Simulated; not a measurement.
# Band-structure calculation of BP

- system: BP (I-4m2, 2 atoms in the cell)
- method: DFT, PBE, plane waves, PAW, no spin polarisation

The structure derives from an entry of the Crystallography Open Database. The geometry comes from this level: r2SCAN (a point of a series of strains). It belongs to a series of runs on one base structure; here: uniaxial_z strain +2.5%. Figures and captions count atoms from 1; the log counts them from 0 in places.

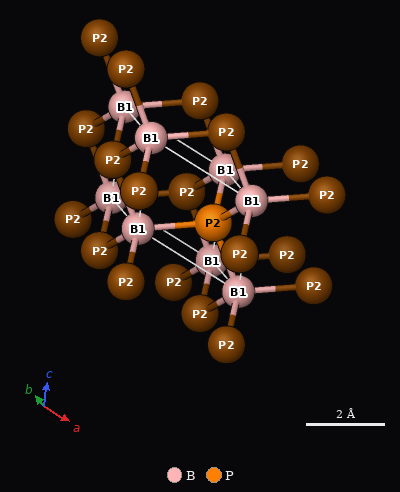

Fig. 1: The input geometry (ball-and-stick view of the reduced cell, seen slightly off an axis; neighbours outside the cell are drawn fainter; atoms are numbered from 1 in the order of the input). Near neighbours in the crystal (not all of them lie inside the picture): B has 4 P at 1.98 Å; P has 4 B at 1.98 Å.

## Results in brief

```tsv
quantity	value
outcome	converged
space group (tolerance 0.01 Å)	I-4m2 (119)
electrons treated	8
free energy	−912.4351 eV
Fermi energy	9.559 eV
gap on the k-point mesh	1.09 eV
pressure	−2.72 GPa
largest force (length of the vector)	under 0.001 eV/Å
hardware	4 threads of Arm Neoverse N1, 16 GiB of memory available, shared host
wall time	1.5 s (CPU time 5.2 s)
peak memory	0.3 GiB
```

## Input file
```yaml
crystal:
  lattice:
    - [0.0, 2.2683155501, 2.3259307651]
    - [2.2683155501, 0.0, 2.3259307651]
    - [2.2683155501, 2.2683155501, 0.0]
  atoms:
    - { symbol: B, position: [0.0, 0.0, 0.0] }
    - { symbol: P, position: [0.25, 0.25, 0.25] }
kpoints:
  mp_grid: { grid: [10, 10, 10] }
  band_path:
    path:
      - [0.0, 0.0, 0.0]
      - [-0.5, -0.5, 0.0]
      - [-0.375, -0.375, 0.25]
      - [-0.375, 0.0, 0.375]
      - [0.0, 0.0, 0.5]
      - [-0.5, -0.25, 0.25]
      - [0.0, 0.408854, 0.408854]
    npoints: 1
hamiltonian:
  xc: pbe
scf:
  occupations: { method: fermi_dirac, width: 0.02 }
  n_extra_bands: 4
output:
  forces: true
  stress: true
  eigenvalues: true
```

Command:
```bash
dft run input.yaml --threads 4 --pin off --max-ram 3686MiB --backend cpu --events-out ev --progress --plain --runs-dir out
```

## Log
```
scf.n_extra_bands = 4 over 4 filled bands (N_el = 8.0): the run solves 8 bands
Engine: dft, aarch64-unknown-linux-gnu
Pseudopotentials: kind: paw
Pseudopotential: B, paw, valence charge 3, recommended cutoff 420 eV (normal), B.paw
Pseudopotential: P, paw, valence charge 5, recommended cutoff 420 eV (normal), P.paw
Functional definition: PBE
  parameter kappa = 0.804
  parameter beta = 0.06672455060314922
  exchange = pbe_x(kappa = kappa, mu = beta*pi^2/3)
  correlation = pbe_c(beta = beta)
Crystal: 2 atoms, lattice volume = 23.935 Å³
Basis set: ecut = 420 eV, 475 PW (Γ), exchange–correlation on 48×48×48 points (8 copies of the dense FFT grid, shifted against one another)
Bands: 8, of which v1, the nominal top of the filled ones, is band 4 counted from 1 (3 counted from 0)
Symmetry: 8 space group operations
Space group: I-4m2 (ITA 119), of the structure as read, at distance tolerance 2.9e-5 Å
k-points: 102 of 1000 (time reversal used)
Non-local potential: B, projectors of the file, l = 0: 2, l = 1: 2, l = 2: 1
Non-local potential: P, projectors of the file, l = 0: 2, l = 1: 2, l = 2: 2
PAW form: soft (Blöchl's): semilocal exchange-correlation on the pseudo side does not see the compensation charge
PAW one-centre angular grid: B, 110 points (default); XC on 64 Gauss nodes
PAW one-centre angular grid: P, 110 points (default); XC on 64 Gauss nodes
Initial density: superposition of atomic densities (neutral atoms: chi_scale 0, normalization atom), corrected by the library's trained network
Initial wavefunctions: pseudopotential atomic-orbital guess
Functional: x = pbe(κ = 0.804, μ = 0.2195149727645171), c = pbe(β = 0.06672455060314922)
SCF iter   1: F=—  HF=-912.435010 eV  |F-HF|=—  |Δ(HF+E_count)|=         —  Δρ=1.52e-3  dr2=5.19e-4  ethr=1.77e-3  ⟨swp⟩=6.2  Hψ=7682  notcnv=0
preconditioner: auto → none  [insulator: Δε(μ)=1.086 eV  Ē_g=12.616 eV  σ=0.020 eV  W_gap=1.00  n_scr=0 (ndim 8)  ℏωp=21.5 eV  f_vac=0.000  D(μ)=0.00/eV (n_scr^D=0)  ε∞_Penn≈3.9]
SCF iter   2: F=—  HF=-912.435109 eV  |F-HF|=—  |Δ(HF+E_count)|=   9.87e-5  Δρ=8.75e-4  dr2=1.87e-4  ethr=6.48e-6  ⟨swp⟩=2.1  Hψ=2144  notcnv=0
SCF iter   3: F=—  HF=-912.435069 eV  |F-HF|=—  |Δ(HF+E_count)|=   3.97e-5  Δρ=4.02e-4  dr2=1.90e-5  ethr=2.34e-6  ⟨swp⟩=2.0  Hψ=1149  notcnv=0
SCF iter   4: F=—  HF=-912.435090 eV  |F-HF|=—  |Δ(HF+E_count)|=   2.06e-5  Δρ=1.41e-4  dr2=6.10e-6  ethr=2.38e-7  ⟨swp⟩=2.0  Hψ=1221  notcnv=0
SCF iter   5: F=—  HF=-912.435088 eV  |F-HF|=—  |Δ(HF+E_count)|=   1.53e-6  Δρ=4.49e-5  dr2=6.25e-7  ethr=7.62e-8  ⟨swp⟩=2.0  Hψ=1106  notcnv=0
SCF iter   6: F=-912.435088 eV  HF=-912.435088 eV  |F-HF|=3.52e-8  |Δ(HF+E_count)|=   1.63e-7  Δρ=1.25e-5  dr2=4.85e-8  ethr=1.25e-9  ⟨swp⟩=4.0  Hψ=4646  notcnv=0
SCF 1 converged in 6 iterations: F = -912.435088 eV  dr2 = 4.85e-8
  greatest PAW one-centre occupation: 0.773 electrons in one spin orbital (limit 2), on the P atom at site 1 (counted from 0), in its partial waves of l = 0
NSCF: frozen V_eff on 7 k-points
SCF converged after 6 iterations
Free energy (F): -912.435088 eV
Harris-Foulkes:  -912.435088 eV  (|F-HF|=3.52e-8)
Internal energy: -912.435088 eV  (E = F + TS)
E sigma→0 (E₀):  -912.435088 eV
Fermi energy:    9.559133 eV
--- Per-component energies (eV) ---
  E_band       = 20.326578
  E_kinetic    = 120.498112
  E_local      = -69.573190  (includes V_loc(G=0)·N_el)
  E_nonlocal   = 44.875313
  E_hartree    = 17.341097
  E_xc         = -94.451275
  E_vxc        = -100.000727  (∫ρ·V_xc dr)
  E_paw        = -647.901110  (= ΣΔE_a)
  E_vpaw       = -10.155426  (= ΣTr[D̂ρ^β])
  E_aug_tail   = 0.000000  (compensation charges beyond the density's cutoff)
  E_ewald      = -283.224035
  E_smearing   = -0.000000  (= −TS)
  E_closure    = -0.000000  (closes the sum)
  Σ components = -912.435088   (vs F -912.435088, Δ=0.00e0)
--- Forces (eV/Å), atoms counted from 1 ---
  atom   1  B      0.00000000     0.00000000    -0.00000000
  atom   2  P     -0.00000000     0.00000000     0.00000000
  max |Σ_I F_I| component: 2.50e-16 eV/Å
--- Stress (GPa, compression-positive) ---
       -0.449536       0.000000       0.000000
        0.000000      -0.449536       0.000000
        0.000000       0.000000      -7.246587
  P = ⅓ Tr σ = -2.7152 GPa (-27.152 kbar)
--- Band table (eV; the first three rows and the last of 102) ---
  k-point 0: bands = ["-6.3050", "8.7714", "9.0217", "9.0217", "12.2641", "12.2641", "12.4039", "15.9333"]
  k-point 1: bands = ["-6.1285", "7.6466", "8.5680", "8.7422", "12.6259", "12.6679", "12.8379", "16.4802"]
  k-point 2: bands = ["-5.6059", "5.3500", "7.9912", "8.2151", "12.8174", "13.4098", "13.4617", "17.7224"]
  k-point 101: bands = ["-1.7341", "0.3358", "5.0841", "5.0841", "10.5046", "10.8533", "20.7965", "20.7965"]
```

## File bands.tsv
```
# k_distance	band_0	band_1	band_2	band_3	band_4	band_5	band_6	band_7
# fermi_ev = 9.559133
# lock_threshold_ev = 1e-6
# [0, 0, 0] at k_distance = 0.000000
# [-0.5, -0.5, 0] at k_distance = 1.350682
# [-0.375, -0.375, 0.25] at k_distance = 1.840350
# [-0.375, 0, 0.375] at k_distance = 2.685014
# [0, 0, 0.5] at k_distance = 3.529678
# [-0.5, -0.25, 0.25] at k_distance = 4.496960
# [0, 0.408854, 0.408854] at k_distance = 5.917509
# levels_relative_to = fermi_ev
# free_energy_ev = -912.435088
# largest_residual_norms_ev = 5.638e-4 7.990e-4 8.219e-4 9.206e-4 1.192e-3 1.986e-3 1.241e-3 2.396e-3
0.000000	-15.864140	-0.787738	-0.537478	-0.537478	2.704923	2.704923	2.844806	6.374188
1.350682	-11.293210	-9.223354	-4.475075	-4.475075	0.945497	1.294171	11.237364	11.237364
1.840350	-11.219218	-8.780772	-6.695679	-3.871962	1.761959	5.625617	8.954712	9.732181
2.685014	-11.114017	-8.619488	-6.677442	-4.135335	1.450163	5.169009	8.841803	9.787826
3.529678	-12.631054	-9.480506	-2.507464	-2.187280	2.932922	4.036676	4.191331	9.422989
4.496960	-10.912749	-8.601865	-6.145498	-5.956657	4.820969	6.150344	6.689618	6.851619
5.917509	-12.109154	-7.740673	-4.567991	-4.513651	0.548938	1.593207	9.982313	10.611608
```

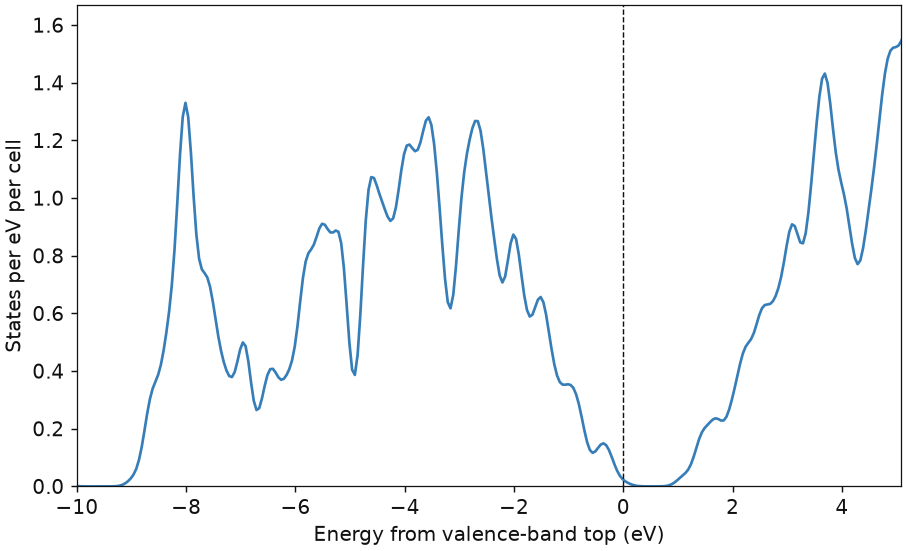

Fig. 2: Density of states (the curve is built from the levels of the k mesh with Gaussians 0.3 eV wide, which also blur the band edges), with energies from the valence-band top. There is a gap of 1.09 eV on the k-point mesh. Small ripples come from the finite k-point mesh.
